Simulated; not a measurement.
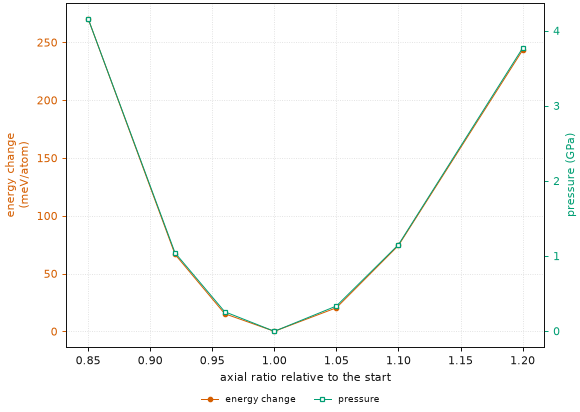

The figure shows the energy change and pressure against relative axial ratio for Ge, space group P6_3/mmc (No. 194).

The given structure:
```yaml
crystal:
  lattice:
    - [3.99565, 0.00000, 0.00000]
    - [-1.99782, 3.46033, 0.00000]
    - [0.00000, 0.00000, 6.60271]
  atoms:
    - { symbol: Ge, position: [0.66667, 0.33333, 0.06298] }
    - { symbol: Ge, position: [0.33333, 0.66667, 0.56298] }
    - { symbol: Ge, position: [0.66667, 0.33333, 0.43702] }
    - { symbol: Ge, position: [0.33333, 0.66667, 0.93702] }
```

Computed with an electronic-structure code: deformation of a crystal at fixed volume, lengths along the axis scaled against those across it, fractional coordinates fixed, by plane-wave density functional theory with PAW datasets, free energies less that of the undisturbed cell, pressure positive in compression; scalar-relativistic. Level: r2SCAN, no spin polarisation.

```
       setting                              value
   wave cutoff                             500 eV
        k mesh                            12×12×6
   occupations                           Gaussian
smearing width                            0.03 eV
       k shift             (0, 0, 0) (mesh steps)
         start                            relaxed
          path                              axial
axis direction  (0, 0, 1) (Cartesian unit vector)
```

At which relative axial ratio is the energy change least?

Answer. The lowest computed point is at relative axial ratio 1.00 (0 meV/atom), and no other minimum shows.

Read off the course of the pressure.

Answer. It goes from 4.158 GPa at relative axial ratio 0.85 to 3.766 GPa at 1.20, not monotonically, with a low of −0.005 GPa at 1.00.

Note: narrow smearing for a metal; the atomic fractions, and in a volume scan the shape, are frozen while scaling, which makes layered, chain and framework solids too stiff.

The computed values:

```json
{"axial ratio relative to the start": "0.85", "energy change (meV/atom)": "270", "pressure (GPa)": "4.158"}
{"axial ratio relative to the start": "0.92", "energy change (meV/atom)": "67", "pressure (GPa)": "1.040"}
{"axial ratio relative to the start": "0.96", "energy change (meV/atom)": "15", "pressure (GPa)": "0.256"}
{"axial ratio relative to the start": "1.00", "energy change (meV/atom)": "0", "pressure (GPa)": "-0.005"}
{"axial ratio relative to the start": "1.05", "energy change (meV/atom)": "20", "pressure (GPa)": "0.332"}
{"axial ratio relative to the start": "1.10", "energy change (meV/atom)": "74", "pressure (GPa)": "1.149"}
{"axial ratio relative to the start": "1.20", "energy change (meV/atom)": "243", "pressure (GPa)": "3.766"}
```

Run times: 7 of the runs behind this (r2SCAN single point; inputs of 4 atoms) took 25 to 38 s of wall time each (median 27 s), on one thread of Arm Neoverse V1. Launch command: `dft run input.yaml --threads 1 --pin off --max-ram 2560MiB --backend cpu --events-out ev --progress --plain --runs-dir out`. The hosts were shared, so the times are rough. The program was a development build.
